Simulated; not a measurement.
## ZrTiN2 (P4/mmm): the states at the Fermi level

```
CELL_PARAMETERS angstrom
3.15874 0.00000 0.00000
0.00000 3.15874 0.00000
0.00000 0.00000 4.45966
ATOMIC_POSITIONS crystal
Zr 0.00000 0.00000 0.00000
Ti 0.50000 0.50000 0.50000
N 0.00000 0.00000 0.50000
N 0.50000 0.50000 0.00000
```

All numbers here come from DFT PBEsol, scalar-relativistic, plane waves, PAW; levels and slopes on a dense k mesh at the converged density. No spin polarisation. k mesh for the levels: 26×26×20. The geometry was not relaxed (residual pressure −10 GPa). Sheets, masses and frequencies are those of this strained cell. The cell comes from a database of computed structures, not from a measurement.

Part 1: The sheets

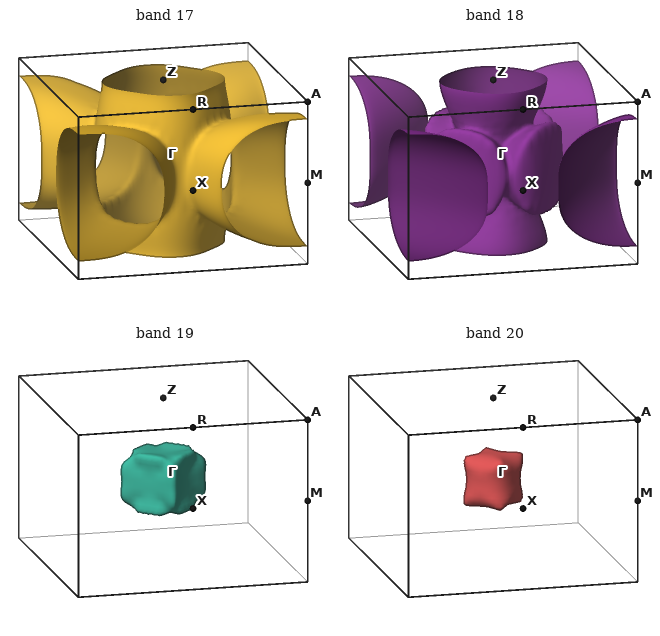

Computed Fermi surface of this crystal. Each panel holds one band. The brighter face of a sheet looks towards empty states.

Describe the Fermi surface sheet by sheet.

Answer. Four bands cross the Fermi level; this is a three-dimensional metal.

Band 17: a multiply connected open sheet, with filled and empty regions both running through the repeated zones in all directions (the band is filled at Γ, Z and M and empty at A, R and X).
Band 18: one electron pocket centred at M (17 % of the zone) and one open electron tube parallel to Γ–Z.
Band 19: one electron pocket centred at Γ (2.0 % of the zone).
Band 20: one electron pocket centred at Γ (1.2 % of the zone).
A pocket cut by a face of the zone is counted once with the part on the opposite face.

How large are the density of states and the plasma frequency?

Answer. The density of states at the Fermi level is 1.7 states/eV per primitive cell. The intraband plasma frequency is 7.2 eV in all directions.

Part 2: Cuts and bands

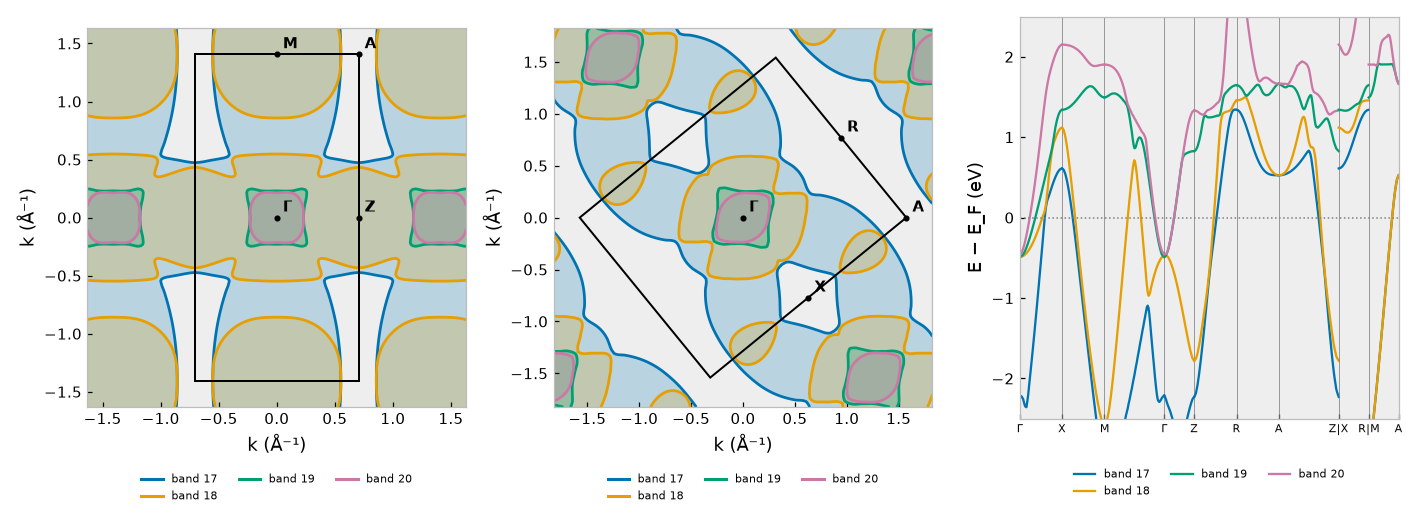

This crystal: cuts through the Fermi surface in the plane through Γ, Z and M and the plane through Γ, A and R, filled states shaded, and the bands that cross the Fermi level.

For each band, read its level at the labelled points (eV from the Fermi level).

Answer.
```csv
band,Γ,Z,M,A,R,X
band 17,−2.21,−2.23,below,+0.53,+1.34,+0.61
band 18,−0.49,−1.78,below,+0.53,+1.46,+1.12
band 19,−0.49,+0.83,+1.49,+1.66,+1.65,+1.34
band 20,−0.46,+1.33,+1.90,+1.66,above,+2.15
```

Negative values are filled states; "above" and "below" lie outside the plotted window.

Part 3: Speeds

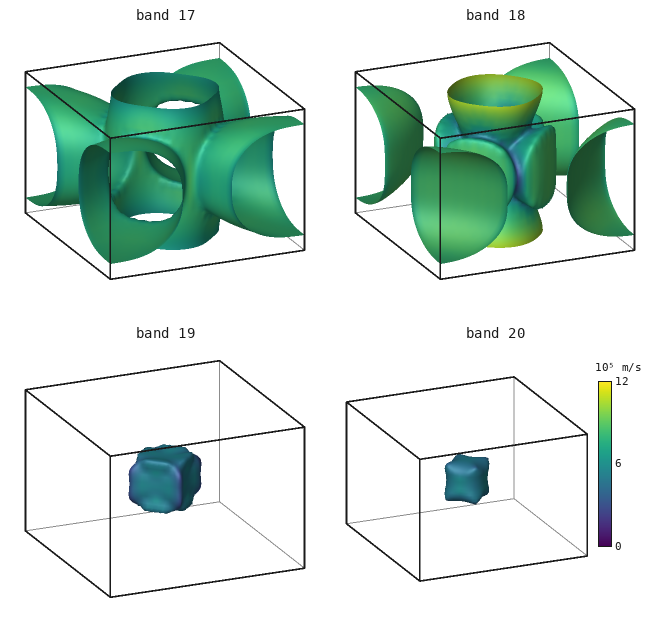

Fermi surface of this crystal, coloured by the Fermi speed.

How fast are the electrons on each sheet?

Answer. Band 17: 6.8 to 8.3 × 10⁵ m/s over most of the sheet, 7.7 × 10⁵ m/s on average over states. Band 18: 4.7 to 10 × 10⁵ m/s over most of the sheet, 7.8 × 10⁵ m/s on average over states. Band 19: 3.6 to 5.5 × 10⁵ m/s over most of the sheet, 4.7 × 10⁵ m/s on average over states. Band 20: 4.2 to 5.7 × 10⁵ m/s over most of the sheet, 4.8 × 10⁵ m/s on average over states.

Part 4: Weight on the atoms

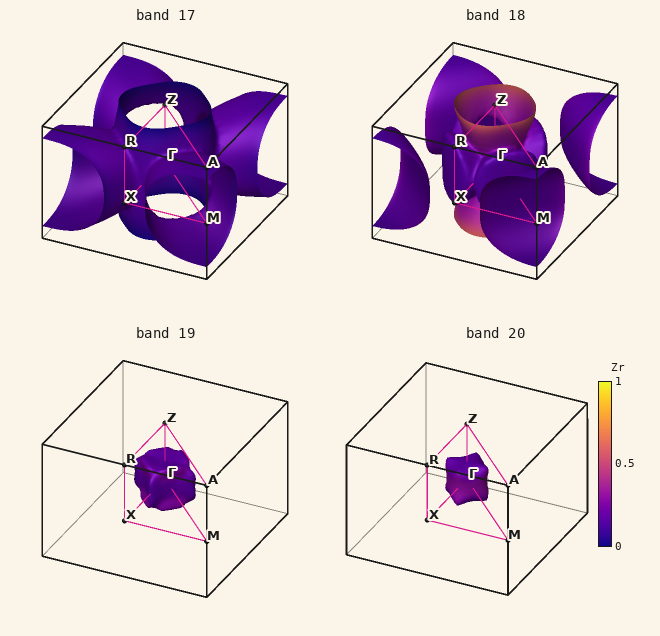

Fermi surface of this crystal, coloured by the weight of the states on Zr (Voronoi cells).

How much Zr character do the sheets have, and what else?

Answer. Band 17: Ti (58 %), N (27 %) and Zr (15 %). Band 18: Ti (49 %), N (30 %) and Zr (21 %). Band 19: Ti (55 %), N (25 %) and Zr (20 %). Band 20: Ti (54 %), Zr (23 %) and N (23 %).

Spin-orbit coupling is left out; with Zr it can split, shift or remove sheets. A magnetic state wasn't tried and may lie lower. Necks and pockets thinner than about two mesh steps aren't resolved, so separate pockets may in truth be joined.

Time for the whole run: 58 s on 1 thread of Arm Neoverse V1, with other jobs on the host, peak memory 0.77 GiB.
